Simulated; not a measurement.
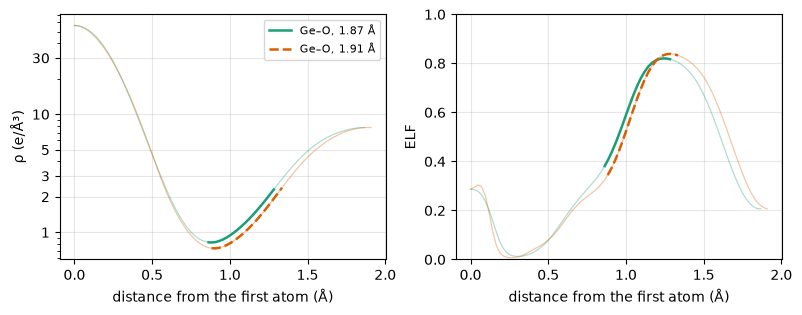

The picture shows: GeO2. Valence electron density and electron localisation function along straight lines between neighbouring atoms. Thin, pale parts lie inside the atomic spheres.

Space group P4₂/mnm; not relaxed (largest force 0.4 eV/Å); computed pressure about 11 GPa in this cell.

These are results of an electronic-structure code Kohn-Sham DFT of a periodic cell, revPBE with D3(BJ), built-in PAW, not measurements.

Core electrons are frozen (PAW), and the valence fields are smoothed inside the atomic spheres.

What can be read from the curves?

Answer. Ge–O (1.87 Å): ρ is about 0.84 e/Å³ halfway; the ELF peaks at about 0.80 in the valence shell of O, 0.6 Å from its nucleus, and is about 0.45 at the midpoint.
Ge–O (1.91 Å): the density is about 0.75 e/Å³ at the midpoint; the ELF peaks at about 0.85 in the valence shell of O, 0.6 Å from its nucleus, and is about 0.45 at the midpoint.

Timing: the revPBE+D3(BJ) single point behind this (6 atoms in its input) took 2 s of wall time on 2 threads of Intel Xeon 6975P-C (Granite Rapids), with a peak memory of 0.43 GiB. The host was shared with other jobs. The program was a development build.
